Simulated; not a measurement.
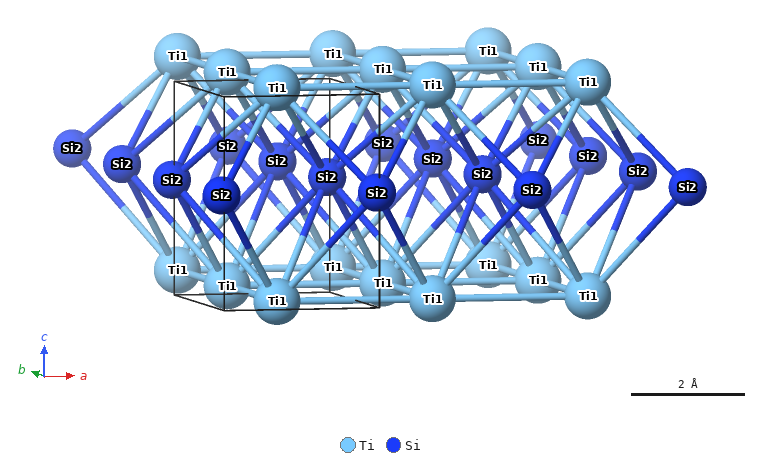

The input geometry of run 1 (ball-and-stick view of the cell of the calculation, repeated 3 × 3 × 1, seen slightly off an axis; atoms are numbered from 1 in the order of the input). An atom can appear more than once, as a periodic image.

## What a change does: single-point calculation on TiSi

System: TiSi (P1, 2 atoms in the cell).
Method of run 1: DFT r2SCAN, scalar-relativistic, plane waves, PAW, no spin polarisation.

The structure derives from a Materials Project entry. Text and figures count atoms from 1; the logs count them from 0 in places.

## Input, run 1
```yaml
crystal:
  lattice:
    - [1.816178, -2.117624, 0.0]
    - [1.816178, 2.117624, 0.0]
    - [0.0, 0.0, 3.803934]
  atoms:
    - { symbol: Ti, position: [0.5, 0.5, 0.0] }
    - { symbol: Si, position: [0.0050908952, 0.0664350293, 0.5341498592] }
basis:
  ecutwfc: 500
kpoints:
  mp_grid: { grid: [18, 18, 12] }
hamiltonian:
  xc: r2scan
scf:
  occupations: { method: gaussian, width: 0.15 }
output:
  forces: true
  stress: true
  eigenvalues: true
```

Launched with:
```bash
dft run input.yaml --threads 1 --pin off --max-ram 2560MiB --backend cpu --events-out ev --progress --plain --runs-dir out
```

Hardware: 1 thread of Intel Xeon @ 2.50GHz (Skylake/Cascade Lake), 189 GiB of memory available, shared host.

## Output, shortened to warnings, some set-up lines, iterations and results (run 1)
```
Basis set: ecut = 500 eV, 741 PW (Γ), exchange–correlation on 96×96×120 points (64 copies of the dense FFT grid, shifted against one another)
Symmetry: 1 space group operations
k-points: 1948 of 3888 (time reversal used)
Initial density: superposition of atomic densities (neutral atoms: chi_scale 0, normalization atom), corrected by the library's trained network
[...]
SCF iter   1: F=—  HF=-3144.334342 eV  |F-HF|=—  |Δ(HF+E_count)|=         —  Δρ=1.35e-2  dr2=5.05e-2  dr2_τ=2.28e-2  ethr=1.77e-3  ⟨swp⟩=5.0  Hψ=131730  notcnv=0
SCF iter   2: F=—  HF=-3144.374391 eV  |F-HF|=—  |Δ(HF+E_count)|=   4.00e-2  Δρ=4.32e-3  dr2=3.58e-3  dr2_τ=7.40e-4  ethr=3.15e-4  ⟨swp⟩=2.8  Hψ=60283  notcnv=0
SCF iter   3: F=—  HF=-3144.375037 eV  |F-HF|=—  |Δ(HF+E_count)|=   6.46e-4  Δρ=1.97e-3  dr2=7.09e-4  dr2_τ=4.54e-5  ethr=2.24e-5  ⟨swp⟩=2.1  Hψ=32153  notcnv=0
SCF iter   4: F=—  HF=-3144.375449 eV  |F-HF|=—  |Δ(HF+E_count)|=   4.12e-4  Δρ=7.68e-4  dr2=2.59e-4  dr2_τ=1.37e-5  ethr=4.43e-6  ⟨swp⟩=2.7  Hψ=36666  notcnv=0
SCF iter   5: F=—  HF=-3144.375420 eV  |F-HF|=—  |Δ(HF+E_count)|=   2.94e-5  Δρ=1.22e-4  dr2=1.71e-6  dr2_τ=2.18e-7  ethr=1.62e-6  ⟨swp⟩=2.2  Hψ=28988  notcnv=0
SCF iter   6: F=—  HF=-3144.375420 eV  |F-HF|=—  |Δ(HF+E_count)|=   5.11e-7  Δρ=1.65e-5  dr2=6.56e-8  dr2_τ=3.35e-9  ethr=6.25e-10  ⟨swp⟩=2.9  Hψ=94721  notcnv=0
SCF iter   7: F=-3144.375420 eV  HF=-3144.375420 eV  |F-HF|=4.55e-9  |Δ(HF+E_count)|=   1.85e-9  Δρ=5.48e-6  dr2=9.31e-9  dr2_τ=4.00e-10  ethr=4.10e-10  ⟨swp⟩=2.6  Hψ=78951  …
SCF 1 converged in 7 iterations: F = -3144.375420 eV  dr2 = 9.31e-9
SCF converged after 7 iterations
Free energy (F): -3144.375420 eV
Harris-Foulkes:  -3144.375420 eV  (|F-HF|=4.55e-9)
Internal energy: -3144.364844 eV  (E = F + TS)
E sigma→0 (E₀):  -3144.370132 eV
Entropy (-TS):   -0.010576 eV (-5.288 meV/atom)
Fermi energy:    13.404158 eV
--- Per-component energies (eV) ---
  E_band       = -142.957417
  E_kinetic    = 317.460314
  E_local      = -960.549694  (includes V_loc(G=0)·N_el)
  E_nonlocal   = 32.459560
  E_hartree    = 412.951554
  E_xc         = -146.503970
  E_vxc        = -185.899828  (∫ρ·V_xc dr)
  E_paw        = -1576.829300  (= ΣΔE_a)
  E_vpaw       = -183.682812  (= ΣTr[D̂ρ^β])
  E_aug_tail   = 0.000095  (compensation charges beyond the density's cutoff)
  E_vtau       = 11.350260  (kinetic-family band-sum trace: ∫τ·v_τ [+ j·A + Jᵃ·Aᵃ] dr)
  E_ewald      = -1223.023513
  E_core_change = -0.329890  (= ΣΔE_core)
  E_smearing   = -0.010576  (= −TS)
  E_closure    = 0.000000  (closes the sum)
  Σ components = -3144.375420   (vs F -3144.375420, Δ=0.00e0)
--- Forces (eV/Å), atoms counted from 1 ---
  atom   1  Ti     0.86864098     0.15459047     1.17386247
  atom   2  Si    -0.86862207    -0.15457844    -1.17389267
  max |Σ_I F_I| component: 3.02e-5 eV/Å
--- Stress (GPa, compression-positive) ---
        0.757405      -0.162193       2.622581
       -0.162189      -1.069923       1.317906
        2.622582       1.317906       2.368047
  P = ⅓ Tr σ = 0.6852 GPa (6.852 kbar)
```

Run 2 used a changed input.

## The two runs side by side

| quantity | run 1 | run 2 |
| --- | --- | --- |
| outcome | converged | converged |
| free energy per atom (eV) | −1572.1877 | −1572.1306 |
| energy per atom, smearing taken to zero (eV) | −1572.1851 | −1572.1281 |
| gap on the mesh (eV) | 0.00 | 0.00 |
| pressure (GPa) | 0.69 | 2.69 |
| largest force (eV/Å) | 1.468 | 2.066 |
| SCF iterations | 7 | 7 |
| irreducible k-points | 1948 | 1948 |
| plane waves at Γ | 741 | 741 |
| wall time (shared host) | 5.4 min | 4.4 min |

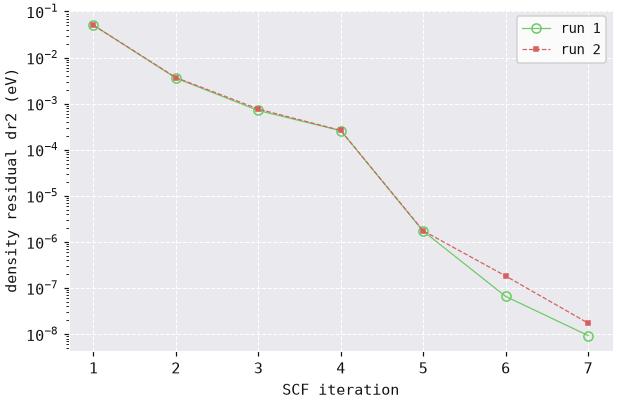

Convergence of the two runs: density residual dr2 against the SCF iteration. Run 1 takes 7 iterations in all, and run 2 takes 7.

What was changed in the input?

The change (lines with − go, lines with + come):
```diff
-    - { symbol: Si, position: [0.0050908952, 0.0664350293, 0.5341498592] }
+    - { symbol: Si, position: [-0.0067878603, -0.0885800391, 0.4544668544] }
```

With the same functional and potentials, run 2 lies 57.1 meV per atom higher. The pressure goes from 0.69 to 2.69 GPa. The largest force goes from 1.468 to 2.066 eV/Å. The number of SCF iterations is the same.

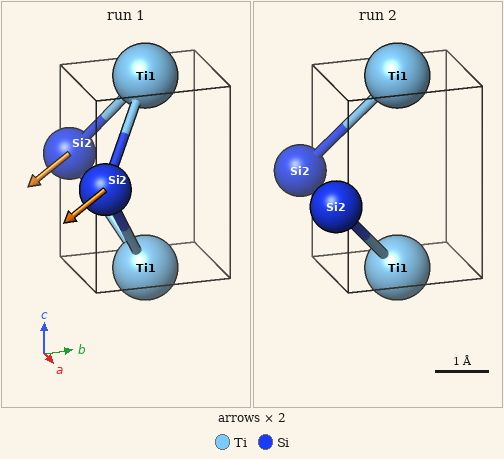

The two input geometries at one scale (ball-and-stick view of the cell of the calculation, seen slightly off an axis). The orange arrows on the first give the shifts of the atoms relative to the cell, magnified 2 times. The atom that moves furthest is Si2 (0.52 Å). Ti stays in place. The lattice vectors keep their values. Among the contacts that change: Ti1–Si2 2.450 → 2.880 Å.

## Output, shortened to warnings, some set-up lines, iterations and results (run 2)
```
Basis set: ecut = 500 eV, 741 PW (Γ), exchange–correlation on 96×96×120 points (64 copies of the dense FFT grid, shifted against one another)
Symmetry: 1 space group operations
k-points: 1948 of 3888 (time reversal used)
Initial density: superposition of atomic densities (neutral atoms: chi_scale 0, normalization atom), corrected by the library's trained network
[...]
SCF iter   1: F=—  HF=-3144.218857 eV  |F-HF|=—  |Δ(HF+E_count)|=         —  Δρ=1.35e-2  dr2=5.02e-2  dr2_τ=2.38e-2  ethr=1.77e-3  ⟨swp⟩=5.0  Hψ=132808  notcnv=0
SCF iter   2: F=—  HF=-3144.260157 eV  |F-HF|=—  |Δ(HF+E_count)|=   4.13e-2  Δρ=4.34e-3  dr2=3.68e-3  dr2_τ=7.33e-4  ethr=3.14e-4  ⟨swp⟩=2.8  Hψ=60509  notcnv=0
SCF iter   3: F=—  HF=-3144.260845 eV  |F-HF|=—  |Δ(HF+E_count)|=   6.88e-4  Δρ=1.98e-3  dr2=7.61e-4  dr2_τ=4.61e-5  ethr=2.30e-5  ⟨swp⟩=2.2  Hψ=32233  notcnv=0
SCF iter   4: F=—  HF=-3144.261255 eV  |F-HF|=—  |Δ(HF+E_count)|=   4.10e-4  Δρ=7.78e-4  dr2=2.62e-4  dr2_τ=1.43e-5  ethr=4.76e-6  ⟨swp⟩=2.8  Hψ=36758  notcnv=0
SCF iter   5: F=—  HF=-3144.261227 eV  |F-HF|=—  |Δ(HF+E_count)|=   2.79e-5  Δρ=1.20e-4  dr2=1.74e-6  dr2_τ=2.11e-7  ethr=1.64e-6  ⟨swp⟩=2.2  Hψ=29052  notcnv=0
SCF iter   6: F=—  HF=-3144.261229 eV  |F-HF|=—  |Δ(HF+E_count)|=   2.12e-6  Δρ=2.06e-5  dr2=1.82e-7  dr2_τ=5.82e-9  ethr=1.09e-8  ⟨swp⟩=3.0  Hψ=40515  notcnv=0
SCF iter   7: F=-3144.261229 eV  HF=-3144.261229 eV  |F-HF|=9.44e-9  |Δ(HF+E_count)|=   3.61e-8  Δρ=7.35e-6  dr2=1.73e-8  dr2_τ=8.74e-10  ethr=6.25e-10  ⟨swp⟩=4.5  Hψ=81004  …
SCF 1 converged in 7 iterations: F = -3144.261229 eV  dr2 = 1.73e-8
SCF converged after 7 iterations
Free energy (F): -3144.261229 eV
Harris-Foulkes:  -3144.261229 eV  (|F-HF|=9.44e-9)
Internal energy: -3144.250984 eV  (E = F + TS)
E sigma→0 (E₀):  -3144.256107 eV
Entropy (-TS):   -0.010245 eV (-5.122 meV/atom)
Fermi energy:    13.390009 eV
--- Per-component energies (eV) ---
  E_band       = -143.073395
  E_kinetic    = 317.922429
  E_local      = -964.668421  (includes V_loc(G=0)·N_el)
  E_nonlocal   = 32.651817
  E_hartree    = 414.769418
  E_xc         = -146.621806
  E_vxc        = -186.073672  (∫ρ·V_xc dr)
  E_paw        = -1576.918701  (= ΣΔE_a)
  E_vpaw       = -183.814571  (= ΣTr[D̂ρ^β])
  E_aug_tail   = 0.000097  (compensation charges beyond the density's cutoff)
  E_vtau       = 11.367833  (kinetic-family band-sum trace: ∫τ·v_τ [+ j·A + Jᵃ·Aᵃ] dr)
  E_ewald      = -1221.055928
  E_core_change = -0.329890  (= ΣΔE_core)
  E_smearing   = -0.010245  (= −TS)
  E_closure    = 0.000000  (closes the sum)
  Σ components = -3144.261229   (vs F -3144.261229, Δ=0.00e0)
--- Forces (eV/Å), atoms counted from 1 ---
  atom   1  Ti    -1.20359563    -0.23102653    -1.66260138
  atom   2  Si     1.20359764     0.23103522     1.66264951
  max |Σ_I F_I| component: 4.81e-5 eV/Å
--- Stress (GPa, compression-positive) ---
        2.648552      -0.362157       4.695634
       -0.362152       0.120732       2.289260
        4.695631       2.289258       5.313614
  P = ⅓ Tr σ = 2.6943 GPa (26.943 kbar)
```
